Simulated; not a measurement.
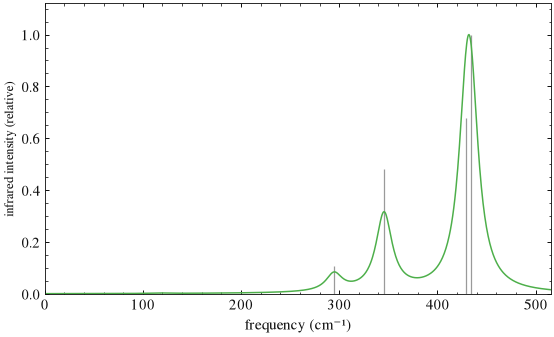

The picture above shows the infrared spectrum of the zone-centre phonons. Lines are broadened by Lorentzians of 20 cm⁻¹ full width; the spectrum is scaled to its strongest line. These are zero-field (TO) frequencies; inactive modes don't show.

Computed with an electronic-structure code: perturbation theory at the zone centre of a relaxed insulator, optical modes (intensities summed over a level), dielectric tensors and Born charges, a negative frequency is imaginary, spin-unpolarised plane waves. Level: PBEsol.

### For which of these solids was it computed?
A. SiC, P6_3mc (No. 186), 10.3 Å³/atom
B. AlGaP₂, P-4m2 (No. 115), 20.3 Å³/atom
C. GaN, P6_3mc (No. 186), 11.4 Å³/atom

B, AlGaP₂: strongest line at 433.9, highest clear line at 433.9 cm⁻¹. The others give: SiC, strongest line at 787.8, highest clear line at 787.8 cm⁻¹; GaN, strongest line at 544.6, highest clear line at 544.6 cm⁻¹.

For AlGaP₂, limits of the calculation: field response not settled on the k mesh.

For GaN, limits of the calculation: field response not settled on the k mesh.

Timing: 3 timed runs behind this (PBEsol phonon) took 73 s to 3.7 min of wall time each, on 2 to 4 threads of various Arm Neoverse and Intel Xeon processors. The hosts were shared, and the program was a development build.
